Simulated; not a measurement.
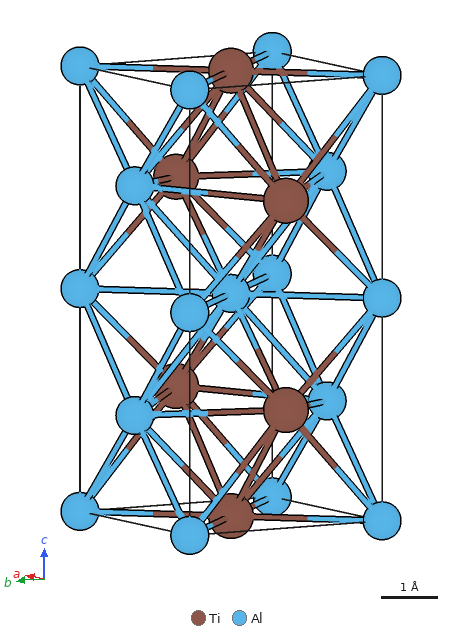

This ball-and-stick model is shown from a general direction. The edges of the conventional unit cell are marked.

- Its composition is Ti₃Al₅.
- Space group Pmmm (No. 47), lattice primitive orthorhombic.
- Content of the cell: 3 Ti, 5 Al (Z = 1).
- The coordination, counted out to bonding distance, is Ti 12 and Al 12.

The model was built from a structure listed in the Materials Project. Earlier steps of the study, as a rule a relaxation of our own, may have changed the cell and positions, so they can lie some per cent off the listed ones. It was run through an electronic-structure code as a DFT input.

Cost: a run of the r2SCAN single point behind this needed 8.1 s of wall time on 2 threads of virtual AMD Turin (Zen 5). Shared host; development build.
